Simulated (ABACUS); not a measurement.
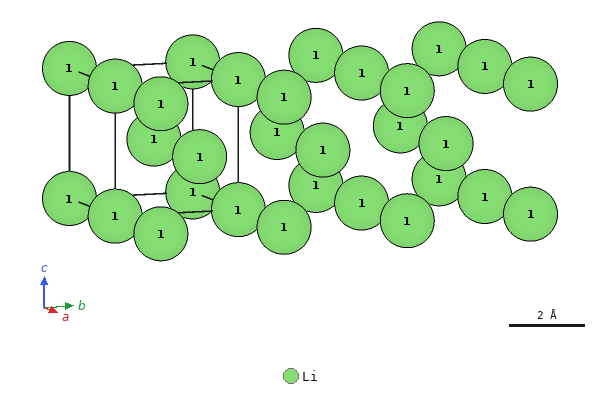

Fig. 1: The input geometry (spheres-only view of the cell 2 times as large as that of the calculation, set on its symmetry axes, repeated 2 × 3 × 1, seen slightly off an axis; atoms are numbered from 1 in the order of the input).

## Electronic-structure run, with input and output: Li

Li (Im-3m, 1 atom in the cell), computed with Kohn-Sham DFT of a periodic cell, HLE16, GBRV ultrasoft 1.5 PBE, no spin polarisation (ABACUS 3.10.1).

The structure derives from an entry of the Crystallography Open Database.

**Log**
```
ABACUS v3.10.1

               Atomic-orbital Based Ab-initio Computation at UStc

 ------------------------------------------------------------------------------------

 READING GENERAL INFORMATION
                           global_out_dir = OUT.Li/
                           global_in_card = INPUT
                               pseudo_dir = ./
                              orbital_dir =
                                    DSIZE = 4
                                    GSIZE = 1

 READING UNITCELL INFORMATION
                                    ntype = 1
                  lattice constant (Bohr) = 6.63162
              lattice constant (Angstrom) = 3.5093

 READING ATOM TYPE 1
                               atom label = Li
                      L=0, number of zeta = 1
                      L=1, number of zeta = 1
                      L=2, number of zeta = 1
             number of atom for this type = 1

                        TOTAL ATOM NUMBER = 1
DIRECT COORDINATES
    atom                   x                   y                   z     mag                  vx                  vy                  vz
taud_Li1            0.0000000000        0.0000000000        0.0000000000  0.0000        0.0000000000        0.0000000000        0.0000000000

                          Volume (Bohr^3) = 145.824
                             Volume (A^3) = 21.6088

 Lattice vectors: (Cartesian coordinate: in unit of a_0)
                 +0.5                +0.5                +0.5
                 -0.5                +0.5                +0.5
                 -0.5                -0.5                +0.5
 Reciprocal vectors: (Cartesian coordinate: in unit of 2 pi/a_0)
                   +1                  -0                  +1
                   -1                  +1                  -0
                   +0                  -1                  +1
 The esolver type has been set to : ksdft_pw

                PAO radial cut off (Bohr) = 10

 Read in pseudopotential file is li_pbe_v1.4.uspp.F.UPF
                     pseudopotential type = US
          exchange-correlation functional = PBE
                 nonlocal core correction = 0
                        valence electrons = 3
                                     lmax = 1
                           number of zeta = 3
                     number of projectors = 5
                           L of projector = 0
                           L of projector = 0
                           L of projector = 0
                           L of projector = 1
                           L of projector = 1
 XC functional updated to : GGA_XC_HLE16
          exchange-correlation functional = GGA_XC_HLE16
     initial pseudo atomic orbital number = 5

 SETUP THE ELECTRONS NUMBER
            electron number of element Li = 3
      total electron number of element Li = 3
            AUTOSET number of electrons:  = 3
                           occupied bands = 2
                                   NBANDS = 12
                                   NLOCAL = 9

%%%%%%%%%%%%%%%%%%%%%%%%%%%%%%%%%%%%%%%%%%%%%%%%%%%%%%%%%%%%%%%%%%%%%%%%%%%%%%%%%%%%%%%%%%%%%%%%%%%%%%%%%%
 Warning: the number of valence electrons in pseudopotential > 1 for Li: [He] 2s1
 Pseudopotentials with additional electrons can yield (more) accurate outcomes, but may be less efficient.
 If you're confident that your chosen pseudopotential is appropriate, you can safely ignore this warning.
%%%%%%%%%%%%%%%%%%%%%%%%%%%%%%%%%%%%%%%%%%%%%%%%%%%%%%%%%%%%%%%%%%%%%%%%%%%%%%%%%%%%%%%%%%%%%%%%%%%%%%%%%%

 SETUP THE PLANE WAVE BASIS
 energy cutoff for charge/potential (unit:Ry) = 160
            fft grid for charge/potential = [ 24, 24, 24 ]
                        fft grid division = [ 1, 1, 1 ]
        big fft grid for charge/potential = [ 36, 36, 36 ]
                                     nbxx = 46656
                                     nrxx = 13824

 SETUP PLANE WAVES FOR CHARGE/POTENTIAL
                    number of plane waves = 5017
                         number of sticks = 399

 PARALLEL PW FOR CHARGE/POTENTIAL
     PROC   COLUMNS(POT)             PW
        1            399           5017
 --------------- sum -------------------
        1            399           5017
                            number of |g| = 84
                                  max |g| = 178
                                  min |g| = 0

 energy cutoff for dense charge/potential (unit:Ry) = 320
      fft grid for dense charge/potential = [ 36, 36, 36 ]
                                     nrxx = 46656

 SETUP PLANE WAVES FOR dense CHARGE/POTENTIAL
                    number of plane waves = 14171
                         number of sticks = 797

 PARALLEL PW FOR dense CHARGE/POTENTIAL
     PROC   COLUMNS(POT)             PW
        1            797          14171
 --------------- sum -------------------
        1            797          14171
                            number of |g| = 166
                                  max |g| = 356
                                  min |g| = 0

----------- Double Check Mixing Parameters Begin ------------
mixing_type: broyden
mixing_beta: 0.7
mixing_gg0: 1
mixing_gg0_min: 0.1
mixing_ndim: 8
----------- Double Check Mixing Parameters End ------------

 LATTICE VECTORS: (CARTESIAN COORDINATE: IN UNIT OF A0)
                 +0.5                +0.5                +0.5
                 -0.5                +0.5                +0.5
                 -0.5                -0.5                +0.5
                       right hand lattice = 1
                                   NORM_A = 0.866025
                                   NORM_B = 0.866025
                                   NORM_C = 0.866025
                           ALPHA (DEGREE) = 70.5288
                           BETA  (DEGREE) = 109.471
                           GAMMA (DEGREE) = 70.5288

 The lattice vectors have been changed (STRU_SIMPLE.cif)

(for optimal symmetric configuration:)
                             BRAVAIS TYPE = 2
                     BRAVAIS LATTICE NAME = 02. Cubic I (body-centered)
                                    ibrav = 2
                                    IBRAV = 2
                                  BRAVAIS = BODY CENTERED CUBIC
                       LATTICE CONSTANT A = 1
Original cell was already a primitive cell.
                        ROTATION MATRICES = 48
              PURE POINT GROUP OPERATIONS = 48
                   SPACE GROUP OPERATIONS = 48
                              POINT GROUP = O_h
               POINT GROUP IN SPACE GROUP = O_h

 SETUP K-POINTS
                                    nspin = 1
                   Input type of k points = Monkhorst-Pack(Gamma)
                                   nkstot = 729
                       right hand lattice = 1
(for reciprocal lattice: )
                             BRAVAIS TYPE = 3
                     BRAVAIS LATTICE NAME = 03. Cubic F (face-centered)
                                    ibrav = 3
                       right hand lattice = 1
(for k-lattice: )
                             BRAVAIS TYPE = 3
                     BRAVAIS LATTICE NAME = 03. Cubic F (face-centered)
                                    ibrav = 3
                       right hand lattice = 1
                        ROTATION MATRICES = 48
                               nkstot_ibz = 35
K-POINTS REDUCTION ACCORDING TO SYMMETRY
     IBZ    DIRECT_X    DIRECT_Y    DIRECT_Z  WEIGHT  ibz2bz
       1  0.00000000  0.00000000  0.00000000  0.0014       0
       2  0.11111111  0.11111111  0.00000000  0.0165       1
       3  0.22222222  0.22222222  0.00000000  0.0165       2
       4  0.33333333  0.33333333  0.00000000  0.0165       3
       5  0.44444444  0.44444444  0.00000000  0.0165       4
       6  0.11111111  0.22222222  0.11111111  0.0329      11
       7  0.11111111  0.33333333  0.22222222  0.0658      12
       8  0.33333333  0.44444444  0.11111111  0.0658      13
       9  0.44444444 -0.11111111  0.44444444  0.0329      14
      10  0.22222222  0.44444444  0.22222222  0.0329      22
      11  0.44444444 -0.22222222  0.33333333  0.0658      23
      12  0.33333333 -0.33333333  0.33333333  0.0110      33
      13  0.11111111  0.11111111  0.11111111  0.0082      91
      14  0.22222222  0.22222222  0.11111111  0.0329      92
      15  0.11111111  0.33333333  0.33333333  0.0329      93
      16  0.44444444  0.44444444  0.11111111  0.0329      94
      17  0.22222222  0.33333333  0.22222222  0.0329     102
      18  0.33333333  0.44444444  0.22222222  0.0658     103
      19  0.44444444 -0.22222222  0.44444444  0.0329     104
      20  0.11111111  0.33333333  0.11111111  0.0110     109
      21  0.44444444 -0.33333333  0.33333333  0.0329     113
      22  0.22222222  0.44444444  0.11111111  0.0329     118
      23  0.44444444 -0.11111111  0.33333333  0.0329     127
      24  0.44444444 -0.22222222  0.22222222  0.0329     128
      25  0.33333333 -0.22222222  0.33333333  0.0329     137
      26  0.22222222  0.22222222  0.22222222  0.0082     182
      27  0.33333333  0.33333333  0.22222222  0.0329     183
      28  0.44444444  0.44444444  0.22222222  0.0329     184
      29  0.33333333  0.44444444  0.33333333  0.0329     193
      30  0.44444444 -0.33333333  0.44444444  0.0329     194
[... 5 further k points ...]

                               nkstot now = 35
[... K-POINTS DIRECT COORDINATES: 35 rows ...]

           k-point number in this process = 9
       minimum distributed K point number = 8
[... stars of the k points ...]

[... K-POINTS CARTESIAN COORDINATES: 9 rows ...]

[... K-POINTS DIRECT COORDINATES: 9 rows ...]

 SETUP PLANE WAVES FOR WAVE FUNCTIONS
     energy cutoff for wavefunc (unit:Ry) = 40
              fft grid for wave functions = [ 24, 24, 24 ]
                    number of plane waves = 959
                         number of sticks = 129

 PARALLEL PW FOR WAVE FUNCTIONS
     PROC   COLUMNS(POT)             PW
        1            129            959
 --------------- sum -------------------
        1            129            959

 SETUP NONLOCAL PSEUDOPOTENTIALS IN PLANE WAVE BASIS
 Li non-local projectors:
 projector 1 L=0
 projector 2 L=0
 projector 3 L=0
 projector 4 L=1
 projector 5 L=1
      TOTAL NUMBER OF NONLOCAL PROJECTORS = 9

 Init Non-Local PseudoPotential table :
 Init Non-Local-Pseudopotential done.

                                     npwx = 627

 Make real space PAO into reciprocal space.
       max mesh points in Pseudopotential = 625
     dq(describe PAO in reciprocal space) = 0.01
                                    max q = 763

 number of pseudo atomic orbitals for Li is 3
WARNING: norm of atomic wavefunction # 2 of atomic type Li is 0.999325, renormalized
WARNING: norm of atomic wavefunction # 3 of atomic type Li is 0.995522, renormalized

 -------------------------------------------
 SELF-CONSISTENT
 -------------------------------------------
                                 init_chg = atomic

 PW ALGORITHM --------------- ION=   1  ELEC=   1--------------------------------

 Density error is 0.133132855315
                          Error Threshold = 0.01
----------------------------------------------------------
     Energy           Rydberg                 eV
----------------------------------------------------------
 E_KohnSham     -15.2523248945       -207.5185263126
 E_Harris       -16.2144367898       -220.6087302022
 E_Fermi        0.0328647924         0.4471484400
----------------------------------------------------------

 PW ALGORITHM --------------- ION=   1  ELEC=   2--------------------------------

 Density error is 0.0106267434975
                          Error Threshold = 0.00443776184382
----------------------------------------------------------
     Energy           Rydberg                 eV
----------------------------------------------------------
 E_KohnSham     -15.2563188262       -207.5728665410
 E_Harris       -15.5046620112       -210.9517489165
 E_Fermi        0.0004001343         0.0054441063
----------------------------------------------------------

 PW ALGORITHM --------------- ION=   1  ELEC=   3--------------------------------

 Density error is 0.000244895735229
                          Error Threshold = 0.000354224783249
----------------------------------------------------------
     Energy           Rydberg                 eV
----------------------------------------------------------
 E_KohnSham     -15.2572940919       -207.5861357111
 E_Harris       -15.2835004546       -207.9426915679
 E_Fermi        -0.0180072694        -0.2450014690
----------------------------------------------------------

 PW ALGORITHM --------------- ION=   1  ELEC=   4--------------------------------

 Density error is 2.44243887988e-05
                          Error Threshold = 8.16319117428e-06
----------------------------------------------------------
     Energy           Rydberg                 eV
----------------------------------------------------------
 E_KohnSham     -15.2583373701       -207.6003302399
 E_Harris       -15.2567255575       -207.5784004045
 E_Fermi        -0.0201335162        -0.2739305414
----------------------------------------------------------

 PW ALGORITHM --------------- ION=   1  ELEC=   5--------------------------------

 Density error is 7.36098831487e-08
                          Error Threshold = 8.14146293294e-07
----------------------------------------------------------
     Energy           Rydberg                 eV
----------------------------------------------------------
 E_KohnSham     -15.2585549561       -207.6032906486
 E_Harris       -15.2584956093       -207.6024831945
 E_Fermi        -0.0203453379        -0.2768125237
----------------------------------------------------------

 PW ALGORITHM --------------- ION=   1  ELEC=   6--------------------------------

 Density error is 3.32582426127e-09
                          Error Threshold = 2.45366277162e-09
----------------------------------------------------------
     Energy           Rydberg                 eV
----------------------------------------------------------
 E_KohnSham     -15.2585557287       -207.6033011603
 E_KS(sigma->0) -15.2583717159       -207.6007975388
 E_Harris       -15.2586277623       -207.6042812284
 E_band         -7.6574424566        -104.1848495167
 E_one_elec     -9.9353377647        -135.1772051541
 E_Hartree      3.8570807107         52.4782753117
 E_xc           -4.2409984805        -57.7017445441
 E_Ewald        -4.9389321688        -67.1976195307
 E_entropy(-TS) -0.0003680254        -0.0050072431
 E_descf        0.0000000000         0.0000000000
 E_exx          0.0000000000         0.0000000000
 E_Fermi        -0.0204087304        -0.2776750218
----------------------------------------------------------

 charge density convergence is achieved
 final etot is -207.60330116 eV
 EFERMI = -0.27767502181 eV

 STATE ENERGY(eV) AND OCCUPATIONS    NSPIN == 1
 1/9 kpoint (Cartesian) = 0.0000 0.0000 0.0000 (627 pws)
       1       -51.2675     0.00274348
       2       -3.88332     0.00274348
       3        14.1352        0.00000
       4        14.1352        0.00000
       5        14.1352        0.00000
       6        18.3541        0.00000
       7        18.3541        0.00000
       8        18.3541        0.00000
       9        19.2424        0.00000
      10        19.2424        0.00000
      11        19.5826        0.00000
      12        19.5826        0.00000

 2/9 kpoint (Cartesian) = 0.0000 0.11111 0.11111 (625 pws)
       1       -51.2664      0.0329218
       2       -3.64473      0.0329218
       3        12.4581        0.00000
       4        13.1208        0.00000
       5        13.7086        0.00000
       6        16.4697        0.00000
       7        16.4869        0.00000
       8        18.2536        0.00000
       9        19.3851        0.00000
      10        19.9560        0.00000
      11        21.8814        0.00000
      12        22.0526        0.00000

 3/9 kpoint (Cartesian) = 0.0000 0.22222 0.22222 (627 pws)
       1       -51.2636      0.0329218
       2       -2.92971      0.0329218
       3        8.99644    9.19489e-83
       4        11.6457        0.00000
       5        12.7390        0.00000
       6        14.7107        0.00000
       7        15.8612        0.00000
       8        18.5057        0.00000
       9        21.0697        0.00000
      10        23.1893        0.00000
      11        25.2369        0.00000
      12        25.6370        0.00000

 4/9 kpoint (Cartesian) = 0.0000 0.33333 0.33333 (626 pws)
       1       -51.2605      0.0329218
       2       -1.75585      0.0329218
       3        5.71756    2.77676e-54
       4        10.5595        0.00000
       5        11.8511        0.00000
       6        13.5146        0.00000
       7        15.8680        0.00000
       8        19.6750        0.00000
       9        23.0522        0.00000
      10        26.2883        0.00000
      11        27.1847        0.00000
      12        28.1152        0.00000

 5/9 kpoint (Cartesian) = 0.0000 0.44444 0.44444 (622 pws)
       1       -51.2584      0.0329218
       2      -0.310926      0.0217411
       3        3.18664    2.67190e-32
       4        10.0012        0.00000
       5        11.3618        0.00000
       6        12.9151        0.00000
       7        16.0274        0.00000
       8        21.2542        0.00000
       9        23.7636        0.00000
      10        25.3492        0.00000
      11        26.8009        0.00000
      12        31.6879        0.00000

 6/9 kpoint (Cartesian) = -0.11111 0.11111 0.22222 (626 pws)
       1       -51.2644      0.0658436
       2       -3.16734      0.0658436
       3        10.6833        0.00000
       4        11.0222        0.00000
       5        12.5204        0.00000
       6        16.0045        0.00000
       7        16.2722        0.00000
       8        18.3871        0.00000
       9        20.3409        0.00000
      10        22.3584        0.00000
      11        22.4610        0.00000
      12        26.3365        0.00000

[... levels at 3 further k points ...]

------------------------------------------------------------------------------------------
 TOTAL-FORCE (eV/Angstrom)
------------------------------------------------------------------------------------------
                       Li1         0.0000000000         0.0000000000         0.0000000000
------------------------------------------------------------------------------------------

----------------------------------------------------------------
 TOTAL-STRESS (KBAR)
----------------------------------------------------------------
       -22.0016023602         0.0000000000         0.0000000000
         0.0000000000       -22.0016023602         0.0000000000
         0.0000000000         0.0000000000       -22.0016023602
----------------------------------------------------------------
 TOTAL-PRESSURE: -22.001602 KBAR

 --------------------------------------------
 !FINAL_ETOT_IS -207.6033011603383613 eV
 --------------------------------------------
```

The run was set up as follows.

**The input**
```
INPUT_PARAMETERS
suffix              Li
calculation         scf
basis_type          pw
pseudo_dir          ./
latname             bcc
symmetry            1
dft_functional      GGA_XC_HLE16
ecutwfc             40
pseudo_rcut         10
nspin               1
nbands              12
ks_solver           dav
smearing_method     fd
smearing_sigma      0.00367493
scf_thr             1e-08
scf_nmax            100
mixing_type         broyden
mixing_beta         0.7
cal_force           1
cal_stress          1
ecutrho             320
out_chg             1
kpar                4
```

**File STRU**
```
ATOMIC_SPECIES
Li 6.9400 li_pbe_v1.4.uspp.F.UPF

LATTICE_CONSTANT
6.6316158891

ATOMIC_POSITIONS
Direct

Li
0.0
1
0.0000000000 0.0000000000 0.0000000000 1 1 1
```

**File KPT**
```
K_POINTS
0
Gamma
9 9 9 0 0 0
```

Command:
```bash
OMP_NUM_THREADS=1 mpirun -np 4 abacus > log
```

**Summary**

- outcome: converged
- space group (tolerance 0.01 Å): Im-3m (229)
- electrons treated: 3
- free energy: −207.6033 eV
- Fermi energy of the self-consistent step: −0.278 eV
- gap on the k-point mesh: none (metallic)
- pressure: −2.20 GPa
- largest force (length of the vector): under 0.001 eV/Å
- hardware: 4 threads of Intel Xeon (Sapphire Rapids), 16 GiB of memory available, shared host
- wall time: 2 s (CPU time 7.3 s)
- peak memory: 0.28 GiB
